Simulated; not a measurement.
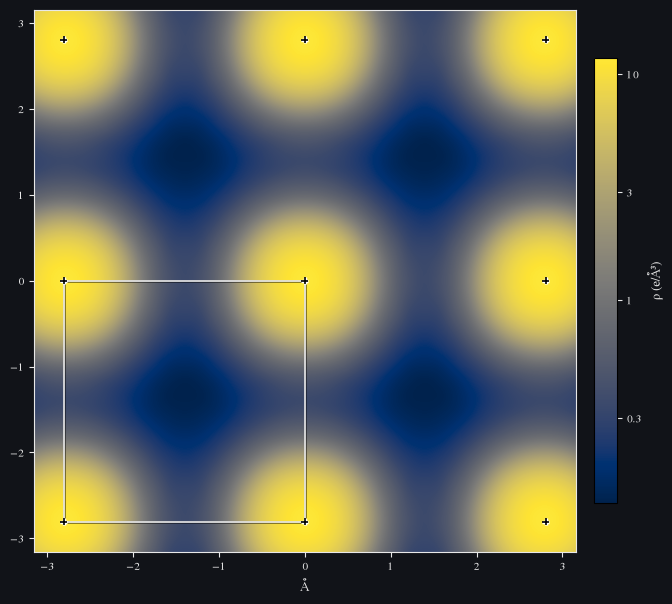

The valence charge density (pseudo) on a plane through atoms (crosses mark nuclei in the plane).

All numbers below come from an electronic-structure code, DFT PBE, scalar-relativistic, plane waves, PAW.

Candidates:
A. Al₃Cu, a = 3.59 Å, b = 3.75 Å, c = 4.45 Å, α = 90.00°, β = 90.00°, γ = 90.00°. Space group Pmmm; a point of a scan over the structure, not its minimum; a structure from a database of computed crystals, not necessarily the ambient phase; changed on purpose from its base cell (strain +e along x and -e along y -0.1100, strain +e along z and -e/2 along x and y -0.0467); computed pressure about 4 GPa in this cell; computed without spin polarisation; PAW files of the earlier set (soft_1).
B. Pt, a = 2.81 Å, b = 3.97 Å, c = 2.81 Å, α = 90.00°, β = 90.00°, γ = 90.00°. Space group Pmmn; a point of a scan over the structure, not its minimum; not relaxed (largest force 1.1 eV/Å); computed pressure about 4 GPa in this cell; PAW files of the earlier set (soft_1).

> Which system is this?

Candidate B: Pt on the (010) plane of the conventional cell, which holds Pt. Pt–Pt (2.81 Å): ρ is about 0.35 e/Å³ halfway.

Cost: of two timed runs behind this (PBE single point; inputs of 2 to 4 atoms), the shorter needed 21 s of wall time and the longer 25 s, on 2 threads of Arm Neoverse N1. Launch command: `dft run input.yaml --threads 2 --pin off --max-ram 4096MiB --backend cpu --events-out ev --progress --plain --runs-dir out`. The hosts were shared, and the program was a development build.
